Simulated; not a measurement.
**Ti₃Ni: band-structure calculation (part 2 of 3)**

Continued. System: Ti₃Ni (Pm-3m, 4 atoms in the cell). Method: DFT r2SCAN, scalar-relativistic, plane waves, PAW, spin-polarised; cutoff 500 eV, 10×10×10 k-mesh, Gaussian smearing of 0.1 eV, collinear spins. The structure derives from a Materials Project entry.

Geometry of the input (Å; fractional positions):
```
3.9408  0.0000  0.0000
0.0000  3.9408  0.0000
0.0000  0.0000  3.9408
Ti 0.0000  0.5000  0.5000
Ti 0.5000  0.0000  0.5000
Ti 0.5000  0.5000  0.0000
Ni 0.0000  0.0000  0.0000
```

Log, continued
```
SCF iter   1: F=—  HF=-13357.984418 eV  |F-HF|=—  |Δ(HF+E_count)|=         —  Δρ=5.27e-2 (↑5.27e-2 ↓3.44e-2)  dr2=2.75e0  dr2_τ=2.05e-2  dr2_m=4.07e-1  M=1.430 μB ∫|m|=1.721 μB  β_m=1.00  ethr=3.10e-3  ⟨swp⟩=3.6  Hψ=12961  notcnv=0
Mixer restart at iter 1: flushing history
preconditioner: auto → Kerker (q_TF=auto, 2.672 Å⁻¹)  [metal: Δε(μ)=0.005 eV  Ē_g=4.765 eV  σ=0.100 eV  W_gap=0.03  n_scr=18 (ndim 8)  ℏωp=22.3 eV  f_vac=0.000  D(μ)=5.26/eV (n_scr^D=80)]
spin=Collinear: Kerker preconditioning applied to the charge; magnetization (m = ρ↑ − ρ↓) channel mixes plain (no charge-response kernel on spin).
SCF iter   2: F=—  HF=-13357.459733 eV  |F-HF|=—  |Δ(HF+E_count)|=   5.25e-1  Δρ=2.84e-2 (↑1.89e-2 ↓2.84e-2)  dr2=1.35e0  dr2_τ=5.17e-3  dr2_m=5.87e-2  M=1.378 μB ∫|m|=1.756 μB  β_m=1.00  ethr=3.10e-3  ⟨swp⟩=2.3  Hψ=7431  notcnv=0  defer=378  κ⁻¹=1.0e0(r=1)
SCF iter   3: F=—  HF=-13357.697874 eV  |F-HF|=—  |Δ(HF+E_count)|=   2.38e-1  Δρ=1.81e-2 (↑1.15e-2 ↓1.81e-2)  dr2=5.94e-1  dr2_τ=1.57e-3  dr2_m=2.16e-2  M=1.458 μB ∫|m|=1.842 μB  β_m=1.00  ethr=2.49e-3  ⟨swp⟩=2.0  Hψ=5163  notcnv=0  defer=379  κ⁻¹=1.2e-1(r=2)
SCF iter   4: F=—  HF=-13358.270844 eV  |F-HF|=—  |Δ(HF+E_count)|=   5.73e-1  Δρ=1.34e-2 (↑5.39e-3 ↓1.34e-2)  dr2=1.57e-1  dr2_τ=7.45e-4  dr2_m=2.59e-2  M=1.613 μB ∫|m|=1.971 μB  β_m=1.00  ethr=1.10e-3  ⟨swp⟩=2.9  Hψ=8012  notcnv=0  defer=358  κ⁻¹=1.2e-2(r=3)
SCF iter   5: F=—  HF=-13358.453401 eV  |F-HF|=—  |Δ(HF+E_count)|=         —  Δρ=3.03e-2 (↑1.60e-2 ↓3.03e-2)  dr2=2.35e-1  dr2_τ=1.83e-3  dr2_m=2.86e-1  M=1.384 μB ∫|m|=1.711 μB  β_m=1.00  ethr=2.90e-4  ⟨swp⟩=1.3  Hψ=4455  notcnv=0  defer=355
Mixer restart at iter 5: flushing history
SCF iter   6: F=—  HF=-13358.253148 eV  |F-HF|=—  |Δ(HF+E_count)|=   2.00e-1  Δρ=9.82e-3 (↑5.26e-3 ↓9.82e-3)  dr2=1.07e-1  dr2_τ=5.93e-4  dr2_m=1.86e-2  M=1.378 μB ∫|m|=1.649 μB  β_m=1.00  ethr=2.90e-4  ⟨swp⟩=2.0  Hψ=7927  notcnv=0  defer=358  κ⁻¹=1.0e0(r=1)
SCF iter   7: F=—  HF=-13358.410221 eV  |F-HF|=—  |Δ(HF+E_count)|=   1.57e-1  Δρ=6.40e-3 (↑3.53e-3 ↓6.40e-3)  dr2=6.33e-2  dr2_τ=1.62e-4  dr2_m=6.40e-3  M=1.383 μB ∫|m|=1.587 μB  β_m=1.00  ethr=1.98e-4  ⟨swp⟩=2.0  Hψ=5758  notcnv=0  defer=364  κ⁻¹=1.7e-2(r=2)
SCF iter   8: F=—  HF=-13358.619106 eV  |F-HF|=—  |Δ(HF+E_count)|=         —  Δρ=4.66e-3 (↑4.66e-3 ↓4.51e-3)  dr2=2.95e-2  dr2_τ=1.08e-4  dr2_m=3.22e-4  M=1.358 μB ∫|m|=1.402 μB  β_m=1.00  ethr=1.17e-4  ⟨swp⟩=2.1  Hψ=7958  notcnv=0  defer=364
Mixer restart at iter 8: flushing history
SCF iter   9: F=—  HF=-13358.634203 eV  |F-HF|=—  |Δ(HF+E_count)|=   1.51e-2  Δρ=2.50e-3 (↑2.47e-3 ↓2.50e-3)  dr2=9.66e-3  dr2_τ=7.47e-5  dr2_m=1.98e-4  M=1.321 μB ∫|m|=1.365 μB  β_m=1.00  ethr=5.46e-5  ⟨swp⟩=2.0  Hψ=6005  notcnv=0  defer=349  κ⁻¹=1.0e0(r=1)
SCF iter  10: F=—  HF=-13358.644684 eV  |F-HF|=—  |Δ(HF+E_count)|=   1.05e-2  Δρ=1.60e-3 (↑1.60e-3 ↓1.58e-3)  dr2=5.85e-3  dr2_τ=1.07e-5  dr2_m=8.71e-5  M=1.248 μB ∫|m|=1.294 μB  β_m=1.00  ethr=1.79e-5  ⟨swp⟩=2.0  Hψ=5847  notcnv=0  defer=344  κ⁻¹=4.6e-2(r=2)
SCF iter  11: F=—  HF=-13358.645781 eV  |F-HF|=—  |Δ(HF+E_count)|=   1.10e-3  Δρ=1.25e-3 (↑1.25e-3 ↓1.19e-3)  dr2=4.03e-3  dr2_τ=6.83e-6  dr2_m=6.87e-5  M=1.227 μB ∫|m|=1.272 μB  β_m=1.00  ethr=1.08e-5  ⟨swp⟩=1.1  Hψ=4177  notcnv=0  defer=344  κ⁻¹=8.5e-4(r=3)
SCF iter  12: F=—  HF=-13358.645927 eV  |F-HF|=—  |Δ(HF+E_count)|=   1.46e-4  Δρ=4.00e-4 (↑3.27e-4 ↓4.00e-4)  dr2=7.83e-5  dr2_τ=2.30e-6  dr2_m=4.17e-5  M=1.157 μB ∫|m|=1.198 μB  β_m=1.00  ethr=7.46e-6  ⟨swp⟩=2.0  Hψ=5322  notcnv=0  defer=344  κ⁻¹=9.5e-5(r=4)
SCF iter  13: F=—  HF=-13358.645941 eV  |F-HF|=—  |Δ(HF+E_count)|=   1.43e-5  Δρ=2.26e-4 (↑2.26e-4 ↓1.87e-4)  dr2=4.62e-5  dr2_τ=8.77e-7  dr2_m=1.37e-5  M=1.146 μB ∫|m|=1.186 μB  β_m=1.00  ethr=1.45e-7  ⟨swp⟩=2.2  Hψ=6710  notcnv=0  defer=316  κ⁻¹=7.8e-5(r=5)
SCF iter  14: F=—  HF=-13358.646019 eV  |F-HF|=—  |Δ(HF+E_count)|=   7.79e-5  Δρ=3.56e-4 (↑1.42e-4 ↓3.56e-4)  dr2=1.12e-4  dr2_τ=2.85e-7  dr2_m=1.18e-5  M=1.110 μB ∫|m|=1.148 μB  β_m=1.00  ethr=8.55e-8  ⟨swp⟩=2.0  Hψ=7006  notcnv=0  defer=316  κ⁻¹=7.6e-5(r=6)
SCF iter  15: F=—  HF=-13358.646030 eV  |F-HF|=—  |Δ(HF+E_count)|=   1.09e-5  Δρ=3.21e-4 (↑1.21e-4 ↓3.21e-4)  dr2=8.59e-5  dr2_τ=2.60e-7  dr2_m=1.10e-5  M=1.106 μB ∫|m|=1.143 μB  β_m=1.00  ethr=8.55e-8  ⟨swp⟩=1.1  Hψ=4159  notcnv=0  defer=316  κ⁻¹=2.4e-6(r=7)
SCF iter  16: F=—  HF=-13358.646082 eV  |F-HF|=—  |Δ(HF+E_count)|=   5.18e-5  Δρ=1.11e-4 (↑1.11e-4 ↓9.54e-5)  dr2=4.43e-6  dr2_τ=1.52e-7  dr2_m=3.92e-6  M=1.072 μB ∫|m|=1.107 μB  β_m=1.00  ethr=8.55e-8  ⟨swp⟩=2.0  Hψ=6696  notcnv=0  defer=316  κ⁻¹=7.4e-7(r=8)
SCF iter  17: F=—  HF=-13358.646113 eV  |F-HF|=—  |Δ(HF+E_count)|=   3.19e-5  Δρ=2.02e-4 (↑9.80e-5 ↓2.02e-4)  dr2=3.91e-5  dr2_τ=1.82e-7  dr2_m=3.73e-6  M=1.048 μB ∫|m|=1.080 μB  β_m=1.00  ethr=8.20e-9  ⟨swp⟩=2.1  Hψ=7271  notcnv=0  defer=316  κ⁻¹=1.3e-6(r=8)
SCF iter  18: F=—  HF=-13358.646144 eV  |F-HF|=—  |Δ(HF+E_count)|=   3.10e-5  Δρ=1.11e-4 (↑5.84e-5 ↓1.11e-4)  dr2=6.46e-6  dr2_τ=1.09e-7  dr2_m=2.73e-6  M=1.021 μB ∫|m|=1.052 μB  β_m=1.00  ethr=8.20e-9  ⟨swp⟩=2.1  Hψ=7269  notcnv=0  defer=316  κ⁻¹=8.8e-7(r=8)
SCF iter  19: F=—  HF=-13358.646158 eV  |F-HF|=—  |Δ(HF+E_count)|=   1.37e-5  Δρ=1.34e-4 (↑6.85e-5 ↓1.34e-4)  dr2=1.35e-5  dr2_τ=1.07e-7  dr2_m=2.63e-6  M=1.002 μB ∫|m|=1.032 μB  β_m=1.00  ethr=8.20e-9  ⟨swp⟩=2.0  Hψ=6799  notcnv=0  defer=316  κ⁻¹=2.4e-6(r=8)
SCF iter  20: F=—  HF=-13358.646170 eV  |F-HF|=—  |Δ(HF+E_count)|=   1.18e-5  Δρ=1.50e-4 (↑8.17e-5 ↓1.50e-4)  dr2=2.04e-5  dr2_τ=1.08e-7  dr2_m=2.45e-6  M=0.982 μB ∫|m|=1.011 μB  β_m=1.00  ethr=8.20e-9  ⟨swp⟩=2.0  Hψ=6789  notcnv=0  defer=316  κ⁻¹=4.6e-6(r=8)
SCF iter  21: F=—  HF=-13358.646206 eV  |F-HF|=—  |Δ(HF+E_count)|=   3.59e-5  Δρ=9.65e-5 (↑8.17e-5 ↓9.65e-5)  dr2=1.72e-5  dr2_τ=3.55e-8  dr2_m=3.28e-7  M=0.852 μB ∫|m|=0.874 μB  β_m=1.00  ethr=8.20e-9  ⟨swp⟩=3.0  Hψ=9496  notcnv=0  defer=316  κ⁻¹=2.4e-6(r=8)
SCF iter  22: F=—  HF=-13358.646198 eV  |F-HF|=—  |Δ(HF+E_count)|=   8.31e-6  Δρ=2.44e-5 (↑2.44e-5 ↓1.79e-5)  dr2=7.40e-7  dr2_τ=7.42e-9  dr2_m=6.20e-8  M=0.829 μB ∫|m|=0.849 μB  β_m=1.00  ethr=8.20e-9  ⟨swp⟩=2.0  Hψ=7110  notcnv=0  defer=316  κ⁻¹=7.8e-6(r=8)
SCF iter  23: F=—  HF=-13358.646205 eV  |F-HF|=—  |Δ(HF+E_count)|=   7.87e-6  Δρ=2.46e-5 (↑2.46e-5 ↓1.17e-5)  dr2=5.25e-7  dr2_τ=3.56e-9  dr2_m=7.17e-8  M=0.863 μB ∫|m|=0.885 μB  β_m=1.00  ethr=1.37e-9  ⟨swp⟩=3.0  Hψ=8514  notcnv=0  defer=316  κ⁻¹=7.4e-6(r=8)
SCF iter  24: F=—  HF=-13358.646197 eV  |F-HF|=—  |Δ(HF+E_count)|=   8.13e-6  Δρ=4.40e-5 (↑1.62e-5 ↓4.40e-5)  dr2=8.65e-7  dr2_τ=1.39e-8  dr2_m=3.45e-7  M=0.824 μB ∫|m|=0.843 μB  β_m=1.00  ethr=9.73e-10  ⟨swp⟩=3.5  Hψ=9648  notcnv=0  defer=316  κ⁻¹=1.2e-5(r=8)
SCF iter  25: F=—  HF=-13358.646206 eV  |F-HF|=—  |Δ(HF+E_count)|=   8.53e-6  Δρ=8.02e-6 (↑5.64e-6 ↓8.02e-6)  dr2=3.88e-8  dr2_τ=1.17e-9  dr2_m=2.05e-8  M=0.858 μB ∫|m|=0.880 μB  β_m=1.00  ethr=9.73e-10  ⟨swp⟩=3.1  Hψ=8670  notcnv=0  defer=316  κ⁻¹=2.4e-5(r=8)
SCF iter  26: F=—  HF=-13358.646206 eV  |F-HF|=—  |Δ(HF+E_count)|=   4.87e-7  Δρ=3.04e-6 (↑2.38e-6 ↓3.04e-6)  dr2=5.81e-9  dr2_τ=1.79e-10  dr2_m=3.08e-9  M=0.866 μB ∫|m|=0.888 μB  β_m=1.00  ethr=7.19e-11  ⟨swp⟩=3.0  Hψ=8479  notcnv=0  defer=316  κ⁻¹=3.9e-5(r=8)
SCF iter  27: F=—  HF=-13358.646206 eV  |F-HF|=—  |Δ(HF+E_count)|=   8.10e-8  Δρ=1.77e-6 (↑1.77e-6 ↓1.15e-6)  dr2=2.48e-9  dr2_τ=1.58e-11  dr2_m=3.64e-10  M=0.870 μB ∫|m|=0.891 μB  β_m=1.00  ethr=1.08e-11  ⟨swp⟩=3.0  Hψ=8531  notcnv=0  defer=316  κ⁻¹=6.2e-6(r=8)
SCF iter  28: F=—  HF=-13358.646206 eV  |F-HF|=—  |Δ(HF+E_count)|=   1.46e-8  Δρ=7.86e-7 (↑5.80e-7 ↓7.86e-7)  dr2=2.26e-10  dr2_τ=8.26e-12  dr2_m=1.71e-10  M=0.870 μB ∫|m|=0.892 μB  β_m=1.00  ethr=4.59e-12  ⟨swp⟩=2.0  Hψ=7212  notcnv=0  defer=316  κ⁻¹=2.4e-6(r=8)
SCF iter  29: F=-13358.646206 eV  HF=-13358.646206 eV  |F-HF|=1.45e-9  |Δ(HF+E_count)|=   8.48e-9  Δρ=8.15e-7 (↑8.15e-7 ↓5.26e-7)  dr2=5.69e-10  dr2_τ=4.64e-12  dr2_m=1.09e-10  M=0.871 μB ∫|m|=0.892 μB  ethr=1.00e-12  ⟨swp⟩=6.2  Hψ=16425  notcnv=0
SCF 1 converged in 29 iterations: F = -13358.646206 eV  dr2 = 5.69e-10
  greatest PAW one-centre occupation: 1.000 electrons in one spin orbital (limit 2), on the Ti atom at site 2 (counted from 0), in its partial waves of l = 1
```

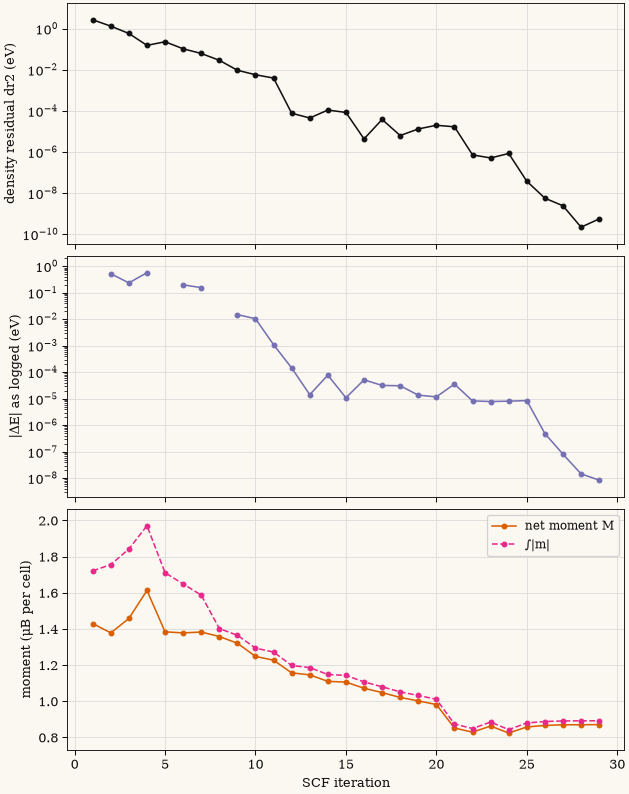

Fig. 1: Convergence of the self-consistent field: density residual dr2, size of the energy change and magnetic moment against the SCF iteration. The residual falls unevenly and jumps up by a factor of two or more 4 times on the way down. The net moment goes from 1.4 to 0.9 μB per cell.

```
this state was not tested for a lower state beside it, because the mixer in use, unlike msr1, does not test its closes by its own steps (another_mixer; see scf.mixing.algorithm and scf.lower_state_search)
NSCF: frozen V_eff on 86 k-points
NSCF: frozen V_eff on 120 k-points
SCF converged after 29 iterations
Magnetization: 0.8705 μB (27.4353 up, 26.5647 down)
Absolute magnetization: 0.8918 μB (∫|ρ↑−ρ↓|, with the PAW one-centre terms)
Spin contamination: 0.0145 ħ² per cell (⟨S²⟩ above its minimum at these occupations)
Per-site moments (μB) at R_I (Å): [(0.20260744543535997, 1.1494628427130664), (0.2026074454353599, 1.1494628427130664), (0.20260744543535997, 1.1494628427130664), (0.09811155499628144, 1.1494628427130664)]
Free energy (F): -13358.646206 eV
Harris-Foulkes:  -13358.646206 eV  (|F-HF|=1.45e-9)
Internal energy: -13358.614965 eV  (E = F + TS)
E sigma→0 (E₀):  -13358.630586 eV
Entropy (-TS):   -0.031242 eV (-7.810 meV/atom)
Fermi energy:    14.465215 eV
--- Per-component energies (eV) ---
  E_band       = -838.890702
  E_kinetic    = 1101.269194
  E_local      = -6437.068681  (includes V_loc(G=0)·N_el)
  E_nonlocal   = 658.183278
  E_hartree    = 2707.935000
  E_xc         = -358.275171
  E_vxc        = -517.103798  (∫ρ·V_xc dr)
  E_paw        = -4811.911976  (= ΣΔE_a)
  E_vpaw       = -1096.596893  (= ΣTr[D̂ρ^β])
  E_aug_tail   = 0.000513  (compensation charges beyond the density's cutoff)
  E_vtau       = 36.556774  (kinetic-family band-sum trace: ∫τ·v_τ [+ j·A + Jᵃ·Aᵃ] dr)
  E_ewald      = -6217.686683
  E_core_change = -1.060440  (= ΣΔE_core)
  E_smearing   = -0.031242  (= −TS)
  E_closure    = -0.000000  (closes the sum)
  Σ components = -13358.646206   (vs F -13358.646206, Δ=0.00e0)
--- Forces (eV/Å), atoms counted from 1 ---
  atom   1  Ti     0.00000000     0.00000000     0.00000000
  atom   2  Ti     0.00000000    -0.00000000     0.00000000
  atom   3  Ti     0.00000000     0.00000000     0.00000000
  atom   4  Ni    -0.00000000    -0.00000000     0.00000000
  max |Σ_I F_I| component: 9.49e-29 eV/Å
```

Timing: the r2SCAN single point behind this (4 atoms in its input) took 2.9 min of wall time on one thread of Intel Xeon Platinum 8259CL (Skylake/Cascade Lake). Command: `dft run input.yaml --threads 1 --pin off --max-ram 2560MiB --backend cpu --events-out ev --progress --plain --runs-dir out`. The host was shared with other jobs. The program was a development build.
